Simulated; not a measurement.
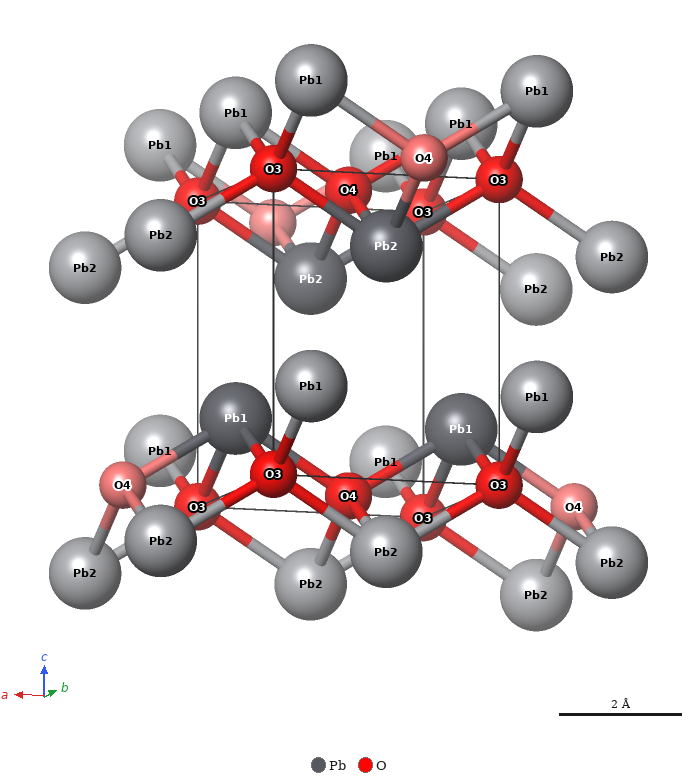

The input geometry of run 1 (ball-and-stick view of the cell of the calculation, seen at an oblique angle; neighbours outside the cell are drawn fainter; atoms are numbered from 1 in the order of the input). Near neighbours in the crystal (not all of them lie inside the picture): Pb has 4 O at 2.30 Å; O has 4 Pb at 2.30 Å.

**What a change does: band-structure calculation on PbO**

System: PbO (P4/nmm, 4 atoms in the cell).
Method of run 1: DFT, PBE, plane waves, PAW, no spin polarisation.

The structure derives from an entry of the Crystallography Open Database. The geometry comes from this level: r2scan-rvv10 (a point of a series of strains). Text and figures count atoms from 1; the logs count them from 0 in places.

### Input, run 1
```yaml
crystal:
  lattice:
    - [3.9306488567, 0.0, 0.0]
    - [0.0, 3.9306488567, 0.0]
    - [0.0, 0.0, 5.1020935436]
  atoms:
    - { symbol: Pb, position: [0.0, 0.5, 0.235727136] }
    - { symbol: Pb, position: [0.5, 0.0, 0.764272864] }
    - { symbol: O, position: [0.0, 0.0, 0.0] }
    - { symbol: O, position: [0.5, 0.5, 0.0] }
kpoints:
  mp_grid: { grid: [6, 6, 6] }
  band_path:
    path:
      - [0.0, 0.0, 0.0]
      - [0.0, 0.5, 0.0]
      - [0.5, 0.5, 0.0]
      - [0.0, 0.0, 0.5]
      - [0.0, 0.5, 0.5]
      - [0.5, 0.5, 0.5]
      - [-0.041667, -0.03125, 0.0]
    npoints: 1
hamiltonian:
  xc: pbe
scf:
  occupations: { method: fermi_dirac, width: 0.02 }
  n_extra_bands: 5
output:
  forces: true
  stress: true
  eigenvalues: true
  write_density: true
  write_potential: true
  elf: true
  volumetric_format: npy
```

Command:
```bash
dft run input.yaml --threads 4 --pin off --max-ram 5529MiB --backend cpu --events-out ev --progress --plain --runs-dir out
```

Hardware: 4 threads of Arm Neoverse V2, 24 GiB of memory available, shared host.

### Output, shortened to warnings, some set-up lines, iterations and results (run 1)
```
Basis set: ecut = 420 eV, 1561 PW (Γ), exchange–correlation on 54×54×72 points (8 copies of the dense FFT grid, shifted against one another)
Symmetry: 16 space group operations
k-points: 40 of 216
Initial density: superposition of atomic densities (neutral atoms: chi_scale 0, normalization atom), corrected by the library's trained network
[...]
SCF iter   1: F=—  HF=-24947.017381 eV  |F-HF|=—  |Δ(HF+E_count)|=         —  Δρ=1.66e-3  dr2=1.77e-3  ethr=1.77e-3  ⟨swp⟩=6.8  Hψ=4689  notcnv=0
SCF iter   2: F=—  HF=-24947.018634 eV  |F-HF|=—  |Δ(HF+E_count)|=   1.25e-3  Δρ=7.88e-4  dr2=2.64e-4  ethr=4.42e-6  ⟨swp⟩=2.6  Hψ=2315  notcnv=0  defer=38
SCF iter   3: F=—  HF=-24947.018803 eV  |F-HF|=—  |Δ(HF+E_count)|=   1.68e-4  Δρ=2.85e-4  dr2=4.44e-5  ethr=6.60e-7  ⟨swp⟩=2.1  Hψ=1576  notcnv=0  defer=38
SCF iter   4: F=—  HF=-24947.018782 eV  |F-HF|=—  |Δ(HF+E_count)|=   2.09e-5  Δρ=1.20e-4  dr2=8.11e-6  ethr=1.11e-7  ⟨swp⟩=2.0  Hψ=1291  notcnv=0  defer=38
SCF iter   5: F=—  HF=-24947.018785 eV  |F-HF|=—  |Δ(HF+E_count)|=   3.20e-6  Δρ=2.40e-5  dr2=5.01e-7  ethr=2.03e-8  ⟨swp⟩=2.0  Hψ=1277  notcnv=0  defer=38
SCF iter   6: F=-24947.018785 eV  HF=-24947.018785 eV  |F-HF|=5.00e-8  |Δ(HF+E_count)|=   5.26e-7  Δρ=6.77e-6  dr2=4.75e-8  ethr=2.50e-10  ⟨swp⟩=14.1  Hψ=8186  notcnv=0
SCF 1 converged in 6 iterations: F = -24947.018785 eV  dr2 = 4.75e-8
NSCF: frozen V_eff on 7 k-points
SCF converged after 6 iterations
Free energy (F): -24947.018785 eV
Harris-Foulkes:  -24947.018785 eV  (|F-HF|=5.00e-8)
Internal energy: -24947.018785 eV  (E = F + TS)
E sigma→0 (E₀):  -24947.018785 eV
Fermi energy:    9.332267 eV
--- Per-component energies (eV) ---
  E_band       = -99.170674
  E_kinetic    = 929.970089
  E_local      = -3137.119762  (includes V_loc(G=0)·N_el)
  E_nonlocal   = 798.593167
  E_hartree    = 1253.464027
  E_xc         = -589.013591
  E_vxc        = -453.214171  (∫ρ·V_xc dr)
  E_paw        = -21129.730571  (= ΣΔE_a)
  E_vpaw       = -744.323249  (= ΣTr[D̂ρ^β])
  E_aug_tail   = 0.004837  (compensation charges beyond the density's cutoff)
  E_ewald      = -3073.186981
  E_smearing   = -0.000000  (= −TS)
  E_closure    = 0.000000  (closes the sum)
  Σ components = -24947.018785   (vs F -24947.018785, Δ=0.00e0)
--- Forces (eV/Å), atoms counted from 1 ---
  atom   1  Pb     0.00000000     0.00000000     0.38093708
  atom   2  Pb     0.00000000     0.00000000    -0.38093708
  atom   3  O      0.00000000     0.00000000    -0.00000000
  atom   4  O      0.00000000     0.00000000    -0.00000000
  max |Σ_I F_I| component: 1.11e-16 eV/Å
--- Stress (GPa, compression-positive) ---
        6.349706       0.000000       0.000000
        0.000000       6.349706       0.000000
        0.000000       0.000000       3.974504
  P = ⅓ Tr σ = 5.5580 GPa (55.580 kbar)
```

The input of run 2 differs as follows (lines with − go, lines with + come):
```diff
-  xc: pbe
+  xc: r2scan
-  occupations: { method: fermi_dirac, width: 0.02 }
+  occupations: { method: fixed }
-  write_density: true
-  write_potential: true
-  elf: true
-  volumetric_format: npy
```

How does run 2 compare with run 1?

The total energies belong to different methods, so their difference says nothing on which is more stable or more accurate. The gap on the mesh goes from 1.14 to 1.45 eV. The pressure goes from 5.56 to 2.26 GPa. The largest force goes from 0.381 to 0.015 eV/Å. The functional changes from PBE to r2SCAN. The SCF takes 7 iterations against 6. The default cutoff goes from 420 to 500 eV with the change. The plane waves at Γ go from 1561 to 2003.

### Output, shortened to warnings, some set-up lines, iterations and results (run 2)
```
Basis set: ecut = 500 eV, 2003 PW (Γ), exchange–correlation on 120×120×160 points (64 copies of the dense FFT grid, shifted against one another)
Symmetry: 16 space group operations
k-points: 40 of 216
Initial density: superposition of atomic densities (neutral atoms: chi_scale 0, normalization atom), corrected by the library's trained network
[...]
SCF iter   1: F=—  HF=-24978.574122 eV  |F-HF|=—  |Δ(HF+E_count)|=         —  Δρ=9.34e-3  dr2=6.10e-2  dr2_τ=1.06e-1  ethr=1.77e-3  ⟨swp⟩=5.0  Hψ=3773  notcnv=0  defer=116
SCF iter   2: F=—  HF=-24978.635677 eV  |F-HF|=—  |Δ(HF+E_count)|=   6.16e-2  Δρ=4.93e-3  dr2=9.98e-3  dr2_τ=1.43e-3  ethr=1.53e-4  ⟨swp⟩=2.2  Hψ=2210  notcnv=0  defer=117
SCF iter   3: F=—  HF=-24978.635525 eV  |F-HF|=—  |Δ(HF+E_count)|=   1.53e-4  Δρ=1.52e-3  dr2=1.62e-3  dr2_τ=1.89e-4  ethr=2.50e-5  ⟨swp⟩=3.0  Hψ=1745  notcnv=0  defer=117
SCF iter   4: F=—  HF=-24978.635570 eV  |F-HF|=—  |Δ(HF+E_count)|=   4.59e-5  Δρ=5.37e-4  dr2=1.21e-4  dr2_τ=1.95e-5  ethr=4.04e-6  ⟨swp⟩=2.5  Hψ=1564  notcnv=0  defer=117
SCF iter   5: F=—  HF=-24978.635600 eV  |F-HF|=—  |Δ(HF+E_count)|=   2.97e-5  Δρ=1.36e-4  dr2=1.55e-5  dr2_τ=1.01e-6  ethr=3.04e-7  ⟨swp⟩=2.0  Hψ=1352  notcnv=0  defer=116
SCF iter   6: F=—  HF=-24978.635606 eV  |F-HF|=—  |Δ(HF+E_count)|=   6.20e-6  Δρ=2.24e-5  dr2=3.81e-7  dr2_τ=3.12e-8  ethr=3.89e-8  ⟨swp⟩=2.5  Hψ=1524  notcnv=0  defer=103
SCF iter   7: F=-24978.635607 eV  HF=-24978.635607 eV  |F-HF|=4.55e-8  |Δ(HF+E_count)|=   3.45e-7  Δρ=9.96e-6  dr2=8.96e-8  dr2_τ=4.61e-9  ethr=2.50e-10  ⟨swp⟩=12.4  Hψ=6176  …
SCF 1 converged in 7 iterations: F = -24978.635607 eV  dr2 = 8.96e-8
NSCF: frozen V_eff on 7 k-points
SCF converged after 7 iterations
Free energy (F): -24978.635607 eV
Harris-Foulkes:  -24978.635607 eV  (|F-HF|=4.55e-8)
Internal energy: -24978.635607 eV  (E = F + TS)
E sigma→0 (E₀):  -24978.635607 eV
Fermi energy:    8.537004 eV
--- Per-component energies (eV) ---
  E_band       = -126.209706
  E_kinetic    = 930.663576
  E_local      = -3143.121568  (includes V_loc(G=0)·N_el)
  E_nonlocal   = 799.397869
  E_hartree    = 1258.860947
  E_xc         = -562.592688
  E_vxc        = -500.288968  (∫ρ·V_xc dr)
  E_paw        = -21190.525964  (= ΣΔE_a)
  E_vpaw       = -765.063392  (= ΣTr[D̂ρ^β])
  E_aug_tail   = 0.002079  (compensation charges beyond the density's cutoff)
  E_vtau       = 34.475023  (kinetic-family band-sum trace: ∫τ·v_τ [+ j·A + Jᵃ·Aᵃ] dr)
  E_ewald      = -3073.186981
  E_core_change = 1.867123  (= ΣΔE_core)
  E_smearing   = -0.000000  (= −TS)
  E_closure    = 0.000000  (closes the sum)
  Σ components = -24978.635607   (vs F -24978.635607, Δ=0.00e0)
--- Forces (eV/Å), atoms counted from 1 ---
  atom   1  Pb     0.00000000     0.00000000    -0.01545804
  atom   2  Pb     0.00000000     0.00000000     0.01545804
  atom   3  O      0.00000000     0.00000000     0.00000000
  atom   4  O      0.00000000     0.00000000    -0.00000000
  max |Σ_I F_I| component: 5.55e-17 eV/Å
--- Stress (GPa, compression-positive) ---
        2.777337       0.000000       0.000000
        0.000000       2.777337       0.000000
        0.000000       0.000000       1.219106
  P = ⅓ Tr σ = 2.2579 GPa (22.579 kbar)
```

### The two runs side by side

```tsv
quantity	run 1	run 2
outcome	converged	converged
free energy per atom (eV)	−6236.7547	−6244.6589
gap on the mesh (eV)	1.14	1.45
pressure (GPa)	5.56	2.26
largest force (eV/Å)	0.381	0.015
SCF iterations	6	7
irreducible k-points	40	40
plane waves at Γ	1561	2003
wall time (shared host)	1.5 s	3 s
```

For both runs: Spin–orbit coupling is left out, which matters for Pb. For run 1: The cell is under a pressure of 5.6 GPa at this level, so it is not at its volume of zero pressure.
